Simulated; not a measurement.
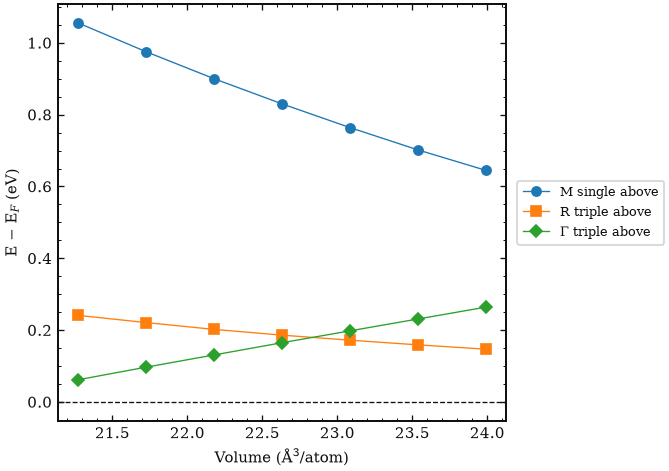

Levels at named k points against volume, from the Fermi level of each run. Each is named by its point, its degeneracy (spin aside) and its side of the Fermi level at the middle volume, where it is the nearest level on that side.

System: cubic antiperovskite-type Yb3SnO, space group Pm-3m, 5 atoms in the cell. The cell is scaled at fixed shape and fractional positions; at the middle volume, cubic a = 4.837 Å. Level of theory: PBE, built-in PAW, collinear spin, ferromagnetic start that ends with little or no moment, no spin-orbit coupling, 6×6×6 k mesh, 420 eV cutoff, Fermi-Dirac smearing of 0.05 eV.

Q: How does each level move against the Fermi level from 21.27 Å³/atom to 23.99 Å³/atom?

A: M single above goes from +1.05 to +0.65 eV, R triple above goes from +0.24 to +0.15 eV and Γ triple above goes from +0.06 to +0.26 eV.

```
       volume  M single above (eV)  R triple above (eV)  Γ triple above (eV)
21.27 Å³/atom                 1.05                 0.24                 0.06
21.73 Å³/atom                 0.97                 0.22                 0.10
22.18 Å³/atom                 0.90                 0.20                 0.13
22.63 Å³/atom                 0.83                 0.19                 0.17
23.08 Å³/atom                 0.76                 0.17                 0.20
23.54 Å³/atom                 0.70                 0.16                 0.23
23.99 Å³/atom                 0.65                 0.15                 0.26
```

Spin-orbit coupling is left out, which matters for Yb. Semilocal functionals put the filled 4f levels of Yb too high. The Fermi level is that of this mesh and smearing. The pressure runs from 3 to −4 GPa along the series.

Run times: 7 timed runs behind this (PBE single point; inputs of 5 atoms) took 14 to 33 s of wall time each (median 17 s), on 2 threads of Arm Neoverse N1 or Intel Xeon at 2.7 GHz. Launch command: `dft run input.yaml --threads 2 --pin off --max-ram 5120MiB --backend cpu --events-out ev --progress --plain --runs-dir out`. The hosts were shared, and the program was a development build.
